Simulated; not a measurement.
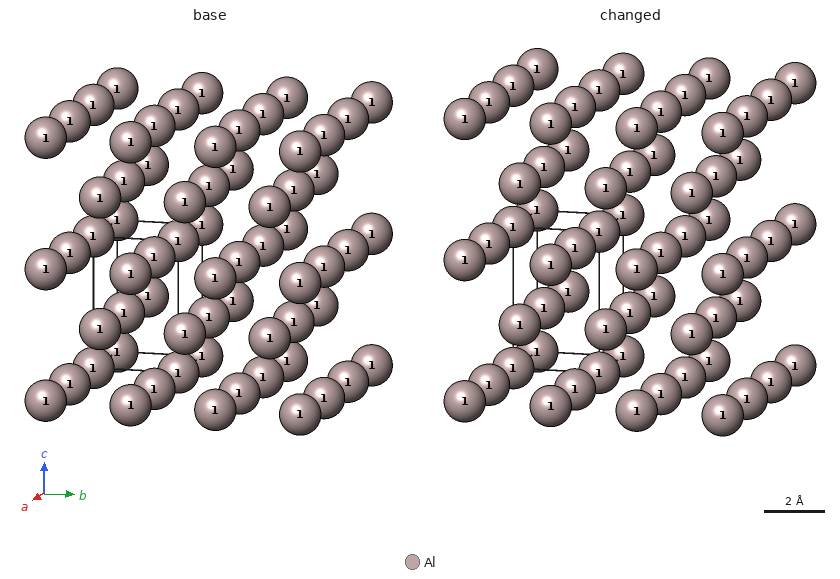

Left: a symmetric starting cell of Al (made from another compound by putting Al in place of In). Right: the same structure after one change, at the same scale. A spheres-only model of the conventional cell (2 times the calculation's cell), repeated 3 × 3 × 2 with one cell outlined, seen slightly off an axis. Lengths and directions refer to the drawn axes.

These are results of an electronic-structure code, DFT PBE, scalar-relativistic, plane waves, PAW, not measurements. Set-up: plane-wave cutoff 420 eV; k-point mesh 20 × 20 × 20; occupations gaussian; smearing width 0.1 eV; no spin polarisation.

Question: What was changed?

Answer: The cell is strained by +7.4 % along c and +1.4 % across it (volume +10.3 %), the atoms keeping their fractional coordinates. No relaxation follows. The starting cell wasn't computed here and needn't be at equilibrium, so pressure and forces aren't due to the change alone.

Question: And its effect?

Answer: The pressure is −10.6 GPa (not all of it need come from the change, since the unchanged cell can be under pressure at this level too). The principal stresses (compression positive) are −11.5 GPa along c and −10.1 GPa across it. All forces vanish by symmetry. Among the bonded contacts that change: Al–Al 3.078 → 3.221 Å, Al–Al 2.964 → 3.004 Å. The space group stays I4/mmm (No. 139).

Time and hardware: the PBE single point behind this took 5.9 s (wall time) on one thread (processor not recorded). Launch command: `dft run input.yaml --threads 1 --pin off --max-ram 1331MiB --backend cpu --events-out ev --progress --plain --runs-dir out`. The program was a development build.
